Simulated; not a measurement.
**Single-point calculation, with input and output: SnO2 (part 2 of 2)**

Continued. System: SnO2 (P4₂/mnm, 48 atoms in the cell). Method: DFT PBE, scalar-relativistic, plane waves, PAW, no spin polarisation; cutoff 420 eV, 2×2×2 k-mesh, Gaussian smearing of 0.01 eV. The structure derives from an entry of the Crystallography Open Database.

## Output, continued
```
  k-point 0: bands = ["-12.1687", "-12.1687", "-12.1687", "-12.1687", "-12.1121", "-12.1121", "-12.1121", "-12.1121", "-12.0043", "-12.0043", "-12.0043", "-12.0043", "-11.8010", "-11.8010", "-11.8010", "-11.8010", "-11.7257", "-11.7257", "-11.7257", "-11.7257", "-11.5343", "-11.5343", "-11.5343", "-11.5343", "-11.5192", "-11.5192", "-11.5192", "-11.5192", "-11.4280", "-11.4280", "-11.4280", "-11.4280", "-11.4045", "-11.4045", "-11.4045", "-11.4045", "-11.3624", "-11.3624", "-11.3624", "-11.3624",
      "-11.3061", "-11.3061", "-11.3061", "-11.3061", "-11.2977", "-11.2977", "-11.2977", "-11.2977", "-11.2904", "-11.2904", "-11.2904", "-11.2904", "-11.2673", "-11.2673", "-11.2673", "-11.2673", "-11.2592", "-11.2592", "-11.2592", "-11.2592", "-11.2585", "-11.2585", "-11.2585", "-11.2585", "-11.2546", "-11.2546", "-11.2546", "-11.2546", "-11.2475", "-11.2475", "-11.2475", "-11.2475", "-11.2319", "-11.2319", "-11.2319", "-11.2319", "-11.2289", "-11.2289", "-11.2289", "-11.2289",
      "-9.4109", "-9.4109", "-9.4109", "-9.4109", "-8.8403", "-8.8403", "-8.8403", "-8.8403", "-8.1794", "-8.1794", "-8.1794", "-8.1794", "-8.0967", "-8.0967", "-8.0967", "-8.0967", "-8.0430", "-8.0430", "-8.0430", "-8.0430", "-7.1322", "-7.1322", "-7.1322", "-7.1322", "-7.0073", "-7.0073", "-7.0073", "-7.0073", "-6.8111", "-6.8111", "-6.8111", "-6.8111", "1.3670", "1.3670", "1.3670", "1.3670", "1.6045", "1.6045", "1.6045", "1.6045",
      "2.2297", "2.2297", "2.2297", "2.2297", "3.4876", "3.4876", "3.4876", "3.4876", "3.7855", "3.7855", "3.7855", "3.7855", "4.5576", "4.5576", "4.5576", "4.5576", "4.6000", "4.6000", "4.6000", "4.6000", "5.0417", "5.0417", "5.0417", "5.0417", "5.2113", "5.2113", "5.2113", "5.2113", "5.4356", "5.4356", "5.4356", "5.4356", "5.9289", "5.9289", "5.9289", "5.9289", "5.9327", "5.9327", "5.9327", "5.9327",
      "6.1677", "6.1677", "6.1677", "6.1677", "6.6399", "6.6399", "6.6399", "6.6399", "7.1300", "7.1300", "7.1300", "7.1300", "7.2695", "7.2695", "7.2695", "7.2695", "7.2712", "7.2712", "7.2712", "7.2712", "7.4338", "7.4338", "7.4338", "7.4338", "7.5191", "7.5191", "7.5191", "7.5191", "7.7660", "7.7660", "7.7660", "7.7660", "7.8249", "7.8249", "7.8249", "7.8249", "7.9625", "7.9625", "7.9625", "7.9625",
      "7.9816", "7.9816", "7.9816", "7.9816", "8.3500", "8.3500", "8.3500", "8.3500", "11.9237", "11.9237", "11.9237", "11.9237", "13.5206", "13.5206", "13.5206", "13.5206", "13.9451", "13.9451", "13.9451", "13.9451", "14.4279", "14.4279", "14.4279", "14.4279", "15.9757", "15.9757", "15.9757", "15.9757", "15.9924", "15.9924", "15.9924", "15.9924", "16.6014", "16.6014", "16.6014", "16.6014", "18.0547", "18.0547", "18.0547", "18.0547",
      "18.2033", "18.2033", "18.2033", "18.2033", "18.2814", "18.2814", "18.2814", "18.2814", "19.2504", "19.2504", "19.2504", "19.2504", "19.3186", "19.3186", "19.3186", "19.3186"]
  k-point 1: bands = ["-12.2138", "-12.1753", "-12.1753", "-12.1710", "-12.1710", "-12.0631", "-12.0631", "-12.0243", "-12.0243", "-11.9627", "-11.9627", "-11.9627", "-11.9627", "-11.8850", "-11.8850", "-11.7350", "-11.7036", "-11.7036", "-11.6396", "-11.6396", "-11.6396", "-11.6396", "-11.5353", "-11.5353", "-11.5264", "-11.5264", "-11.4553", "-11.4553", "-11.4366", "-11.4211", "-11.4211", "-11.4105", "-11.4105", "-11.4096", "-11.4095", "-11.3916", "-11.3486", "-11.3486", "-11.3400", "-11.3400",
      "-11.3400", "-11.3400", "-11.3394", "-11.3394", "-11.3091", "-11.3091", "-11.3086", "-11.3086", "-11.3023", "-11.2888", "-11.2888", "-11.2750", "-11.2750", "-11.2712", "-11.2712", "-11.2712", "-11.2712", "-11.2612", "-11.2612", "-11.2604", "-11.2604", "-11.2588", "-11.2588", "-11.2581", "-11.2581", "-11.2564", "-11.2564", "-11.2564", "-11.2564", "-11.2534", "-11.2485", "-11.2485", "-11.2165", "-11.2164", "-11.2159", "-11.2159", "-11.2146", "-11.2146", "-11.2118", "-11.2118",
      "-9.7222", "-9.3756", "-9.3756", "-8.9422", "-8.9422", "-8.6113", "-8.6113", "-8.6113", "-8.6113", "-8.5436", "-8.4620", "-8.4620", "-8.3956", "-8.3956", "-8.0842", "-8.0842", "-7.9087", "-7.6095", "-7.6095", "-7.3564", "-7.3564", "-7.2587", "-7.2587", "-7.2587", "-7.2587", "-6.9125", "-6.9125", "-6.8484", "-6.8484", "-6.8232", "-6.8232", "-6.8145", "1.1903", "1.2342", "1.2342", "1.3684", "1.3684", "1.8094", "1.8094", "2.1379",
      "2.1379", "2.1379", "2.1379", "2.7157", "2.7157", "3.6615", "3.6615", "3.8642", "4.0010", "4.0010", "4.0194", "4.0194", "4.0688", "4.0688", "4.4149", "4.4149", "4.5458", "4.5458", "4.5458", "4.5458", "4.7766", "4.7766", "4.8862", "4.8862", "5.1220", "5.1898", "5.3945", "5.3945", "5.3945", "5.3945", "5.5097", "5.5097", "5.7071", "5.7071", "5.7835", "5.7835", "5.7999", "5.7999", "6.1561", "6.2732",
      "6.2732", "6.4305", "6.8113", "6.8113", "6.8584", "6.8584", "6.9375", "6.9375", "6.9375", "6.9375", "6.9575", "6.9575", "6.9686", "6.9862", "6.9862", "7.1177", "7.2575", "7.2575", "7.4190", "7.4190", "7.4839", "7.4839", "7.5100", "7.5335", "7.5335", "7.5335", "7.5335", "7.5371", "7.6653", "7.6653", "7.7426", "7.7426", "7.8371", "7.8371", "7.8632", "7.8632", "7.8823", "7.8823", "8.0119", "8.0119",
      "8.0407", "8.0453", "8.0453", "8.0453", "8.0453", "8.2609", "8.2609", "8.4741", "10.7695", "12.4843", "12.4843", "12.8303", "12.8303", "13.5020", "13.5020", "13.5020", "13.5020", "13.6905", "13.6905", "13.9394", "14.4414", "14.4414", "14.8052", "14.8052", "15.0981", "15.2546", "15.7480", "15.7480", "16.8930", "16.8930", "16.9780", "16.9780", "17.0658", "17.0658", "17.1263", "17.1263", "17.1752", "17.1752", "17.1752", "17.1752",
      "17.3686", "17.3686", "18.1467", "18.1467", "18.1467", "18.1467", "19.0809", "19.0809", "19.1367", "19.1367", "19.1878", "19.1878", "19.1879", "19.2515", "19.2515", "19.4214"]
  k-point 2: bands = ["-12.2316", "-12.1672", "-12.1672", "-12.1672", "-12.1672", "-12.0089", "-12.0089", "-11.9994", "-11.9994", "-11.9937", "-11.9937", "-11.9599", "-11.9599", "-11.9599", "-11.9599", "-11.8478", "-11.7157", "-11.7157", "-11.5701", "-11.5361", "-11.5361", "-11.5322", "-11.5322", "-11.5231", "-11.5231", "-11.5231", "-11.5231", "-11.5152", "-11.4600", "-11.4600", "-11.4600", "-11.4600", "-11.4150", "-11.3961", "-11.3961", "-11.3777", "-11.3777", "-11.3777", "-11.3777", "-11.3497",
      "-11.3087", "-11.3055", "-11.3055", "-11.3055", "-11.3055", "-11.2941", "-11.2941", "-11.2923", "-11.2923", "-11.2788", "-11.2748", "-11.2748", "-11.2748", "-11.2748", "-11.2723", "-11.2712", "-11.2712", "-11.2622", "-11.2622", "-11.2622", "-11.2622", "-11.2608", "-11.2608", "-11.2585", "-11.2585", "-11.2526", "-11.2478", "-11.2469", "-11.2469", "-11.2469", "-11.2469", "-11.2450", "-11.2311", "-11.2311", "-11.2311", "-11.2311", "-11.2297", "-11.2297", "-11.2294", "-11.2294",
      "-9.8243", "-9.0833", "-9.0833", "-9.0833", "-9.0833", "-9.0296", "-8.6463", "-8.6463", "-8.6463", "-8.6463", "-8.2875", "-8.2875", "-8.2141", "-8.2141", "-8.0921", "-8.0921", "-7.9941", "-7.9941", "-7.6508", "-7.2203", "-7.2203", "-7.2203", "-7.2203", "-7.1695", "-7.1695", "-7.0944", "-7.0944", "-6.8239", "-6.8239", "-6.8239", "-6.8239", "-6.7830", "0.7831", "1.0839", "1.2938", "1.2938", "2.1052", "2.1052", "2.1052", "2.1052",
      "2.3538", "2.3538", "2.3538", "2.3538", "2.7658", "2.8427", "2.8427", "3.5011", "3.5011", "3.5011", "3.5011", "4.2915", "4.2915", "4.6902", "4.7836", "4.7836", "4.7836", "4.7836", "4.8370", "4.9659", "4.9659", "4.9659", "4.9659", "4.9836", "4.9836", "4.9842", "4.9842", "5.1359", "5.1359", "5.6074", "5.7551", "5.9388", "5.9388", "5.9395", "5.9470", "5.9470", "6.0147", "6.0147", "6.2183", "6.2183",
      "6.2656", "6.2656", "6.3690", "6.3690", "6.3690", "6.3690", "6.6305", "6.6718", "6.8803", "6.8803", "6.8803", "6.8803", "6.9581", "6.9581", "7.1457", "7.1457", "7.1457", "7.1457", "7.3790", "7.3790", "7.3790", "7.3790", "7.6818", "7.6818", "7.6818", "7.6818", "7.7177", "7.7177", "7.7201", "7.7201", "7.7922", "7.8835", "7.8835", "7.9010", "7.9010", "7.9413", "7.9413", "7.9413", "7.9413", "7.9532",
      "7.9532", "8.0294", "8.0294", "8.0877", "8.0877", "8.0877", "8.0877", "8.6242", "10.4345", "12.9845", "12.9845", "12.9845", "12.9845", "13.1770", "13.1770", "13.2108", "13.2108", "13.3679", "14.3517", "14.3517", "14.3517", "14.3517", "14.7251", "14.9745", "15.4441", "15.4441", "16.1088", "16.1088", "16.1088", "16.1088", "16.3302", "16.3302", "16.6769", "16.6769", "16.6769", "16.6769", "17.3839", "17.4520", "17.4520", "17.9171",
      "18.1977", "18.1977", "18.5960", "18.5960", "18.5960", "18.5960", "18.7307", "18.7307", "18.7307", "18.7307", "19.0575", "19.0575", "19.1256", "19.1355", "19.1355", "19.2623"]
```

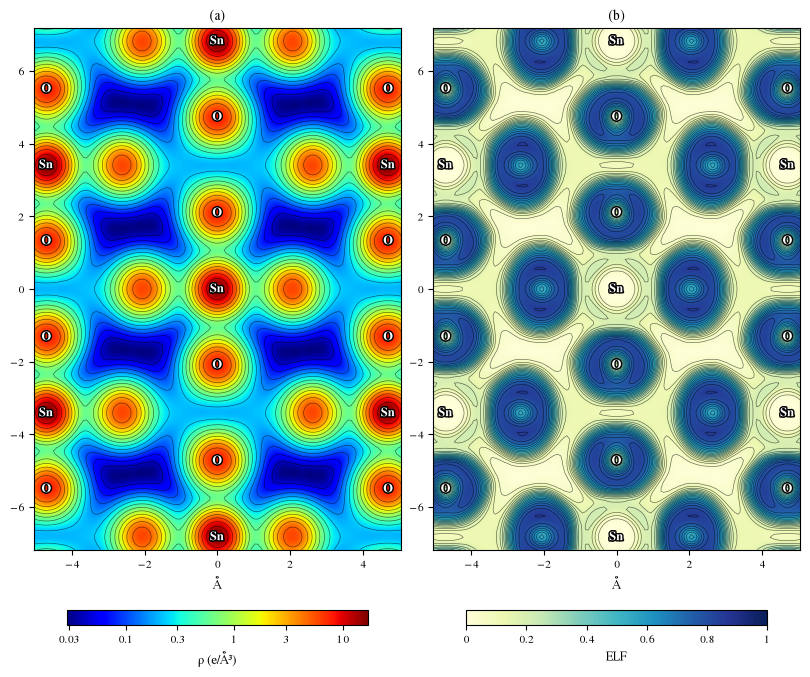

*(a) valence pseudo-density; (b) electron localisation function on the (011) plane of the calculation cell.*

Atoms in the plane: Sn and O. Sn–O (2.09 Å): the density is about 0.61 e/Å³ at the midpoint; the ELF is about 0.25 at the midpoint. Away from the nuclei the density in this plane falls to 0.03 e/Å³ at its lowest. The plotted fields are those of the smooth pseudo-waves, so they aren't physical inside the PAW spheres.

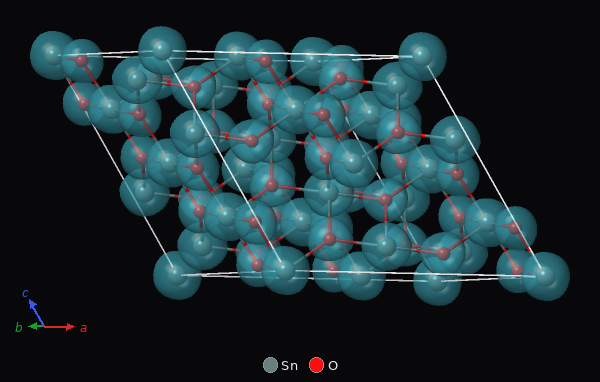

*Isosurface of the valence electron density at 0.8 e/Å³ (cyan), seen at an oblique angle. Sticks mark near contacts. The outline is the calculation cell.*

At this value the density breaks into separate islands; it holds about 75 % of the electrons treated as valence (semicore included). It is pinched off along the Sn–O (2.09 Å) contacts. On the grid the lowest density along these lines, outside the cores, is 0.63 e/Å³ (Sn–O, 2.09 Å).

## Summary

```csv
quantity,value
outcome,converged
space group (tolerance 0.01 Å),P4₂/mnm (136)
electrons treated,416
free energy,−114543.7610 eV
Fermi energy,9.529 eV
gap on the k-point mesh,1.81 eV
pressure,0.01 GPa
largest force (length of the vector),0.004 eV/Å
hardware,"8 threads of Intel Xeon @ 2.50GHz (Skylake/Cascade Lake), 64 GiB of memory available, shared host"
wall time,11 s (CPU time 53 s)
peak memory,2.4 GiB
```
